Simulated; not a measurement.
# TlCNO: what the fields show

The calculation's input:

```
crystal:
  lattice:
    - [-4.3971778572, 3.1322963848, 3.1378642262]
    - [4.398128136, -2.7448231843, 2.7546807061]
    - [4.4412824974, 2.7993455185, -2.7535154401]
  atoms:
    - { symbol: Tl, position: [0.2380728538, 0.2384970589, -0.0138214802] }
    - { symbol: Tl, position: [0.2356343473, 0.7376718752, 0.4852590936] }
    - { symbol: C, position: [0.7519326012, 0.0039781525, 0.2549686483] }
    - { symbol: C, position: [0.757809563, 0.5048488235, 0.7556144247] }
    - { symbol: "N", position: [0.7546831499, 0.133790445, 0.3989506012] }
    - { symbol: "N", position: [1.0270610023, 0.6364699931, 0.895661937] }
    - { symbol: O, position: [0.7510355358, -0.1270998707, 0.1092805942] }
    - { symbol: O, position: [0.4837709467, 0.3718435225, 0.6140861813] }
basis:
  ecutwfc: 420
kpoints:
  mp_grid: { grid: [4, 4, 4] }
hamiltonian:
  xc: pbe
  dispersion: d3bj
scf:
  occupations: { method: gaussian, width: 0.02 }
output:
  forces: true
  stress: true
  eigenvalues: true
  write_density: true
  write_potential: true
  elf: true
  volumetric_format: npy
relax:
  adjacent_minimum: "off"
  f_tol: 0.04
  max_steps: 70
  cell: { stress_tol: 0.2 }
```

Launched as:

```sh
dft run input.yaml --threads 2 --pin off --max-ram 5120MiB --backend cpu --events-out ev --progress --plain --runs-dir out
```

Below, planes, directions and counts refer to the standardised cell (a = 9.99 Å, b = 6.26 Å, c = 6.32 Å, α = 90.07°, β = 128.77°, γ = 89.91°).

The fields are those of the relaxed geometry.

Space group P1; a cell that goes back to a database of computed crystals (as listed there, or changed since), not necessarily the ambient phase.

The calculation used DFT PBE+D3(BJ), scalar-relativistic, plane waves, PAW.

Core electrons are frozen (PAW), and the valence fields are smoothed inside the atomic spheres.

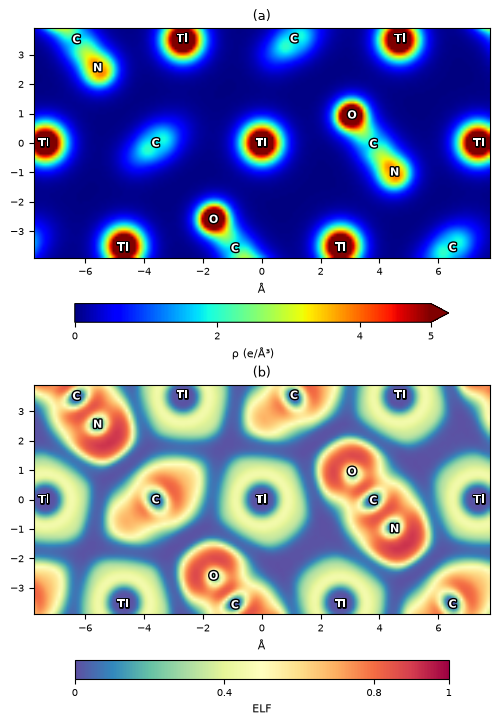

Figure 1. (a) valence pseudo-density; (b) ELF on the (111) plane of the standardised cell.

Q: Describe what can be read from this map.

A: Atoms in the plane: Tl, C, N and O. Atoms just off the plane (N, 0.9 Å away and O, 0.8 Å away) can leave unmarked features too. C–N (1.20 Å): the density is about 3.2 e/Å³ at the midpoint; the ELF peaks at about 0.85 between the atoms. C–O (1.22 Å): ρ at the midpoint is about 3.2 e/Å³; the ELF peaks at about 0.85 between the atoms (inside overlapping PAW spheres, so only a guide): a multiple bond. Tl–N (3.06 Å): ρ at the midpoint is about 0.11 e/Å³; the ELF is about 0.10 at the midpoint; no localised pair shows between them. Tl–N (3.12 Å): the density is about 0.1 e/Å³ at the midpoint; the ELF is about 0.10 at the midpoint (no shared electron pair shows on this line). Between the atoms the lowest density in this plane is 0.01 e/Å³. The ELF also peaks beside O, away from the bonds: lone-pair regions.

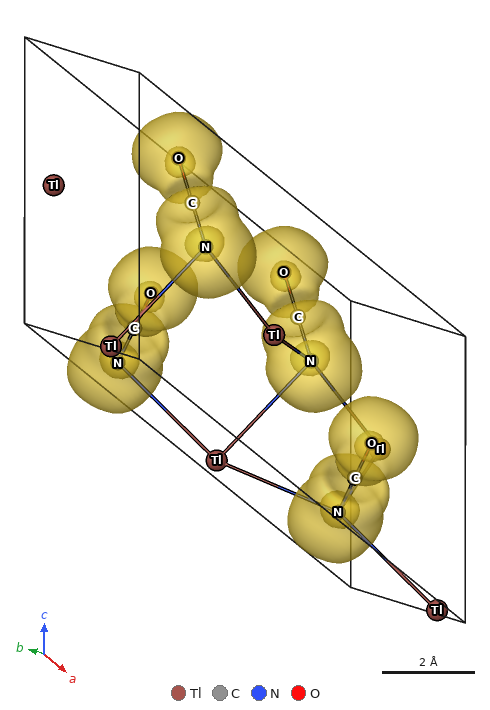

Figure 2. Isosurface of the ELF at 0.65 (yellow), seen slightly off an axis. Only the valence region is drawn (cores and ρ < 0.01 e/Å³ removed). Sticks mark near contacts.

Q: What do the ELF domains correspond to?

A: At this value the surface marks out four regions on N in which the atom's valence shell and bonds are merged and four regions on O in which the atom's valence shell and bonds are merged, counted in one cell of 16 atoms. Regions shared between cells count once.

Q: Does the calculation give a band gap?

A: It is gapped, with a Kohn–Sham gap of 2.6 eV at the computed k-points (the band edges may lie off the mesh, which would make the gap smaller).

The PBE+D3(BJ) cell relaxation behind this (8 atoms in its input) needed 52 s (wall time) on 2 threads of Arm Neoverse V1, with a peak memory of 0.5 GiB. The host was shared, and the program was a development build.
